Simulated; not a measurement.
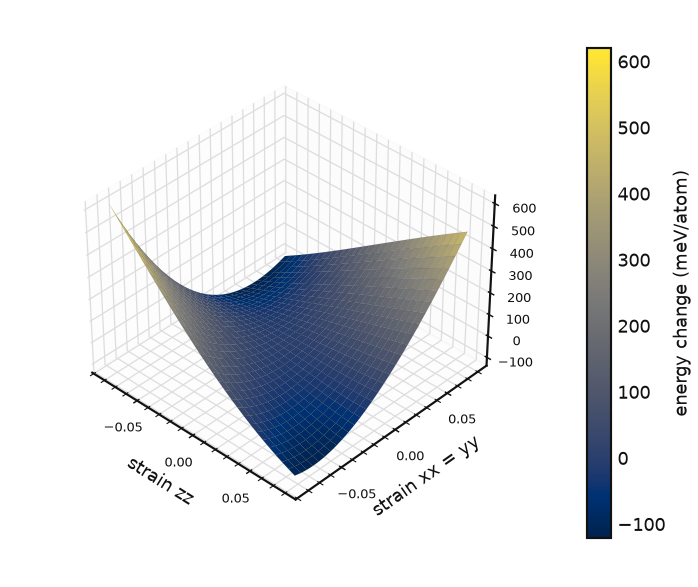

The plot gives the computed map of the energy change over strain zz and strain xx = yy.

Computed with an electronic-structure code: biaxial strain in the xy plane and strain along z of a crystal, fractional coordinates fixed, by plane-wave density functional theory with PAW datasets, free energies less that of the undisturbed cell, pressure positive in compression. Level: r2SCAN, no spin polarisation.

### For which of these solids was it computed?
A. SrCl₂, Fm-3m (No. 225), 28.2 Å³/atom
B. Nb, Fm-3m (No. 225), 18.9 Å³/atom
C. KCl, Fm-3m (No. 225), 31.4 Å³/atom

B, Nb: energy change from −122 meV/atom to 620 meV/atom. The others give: SrCl₂, energy change from 0 meV/atom to 281 meV/atom; KCl, energy change from 0 meV/atom to 137 meV/atom.

For KCl, limits of the calculation: reference crystal is not relaxed.

For Nb, limits of the calculation: reference crystal is not relaxed.

For SrCl₂, limits of the calculation: reference crystal is not relaxed.

Run times: 75 of the runs behind this (r2SCAN single point) needed 2.4 to 25 s of wall time each (median 11 s), on one thread of various Arm Neoverse processors. The hosts were shared, and the program was a development build.
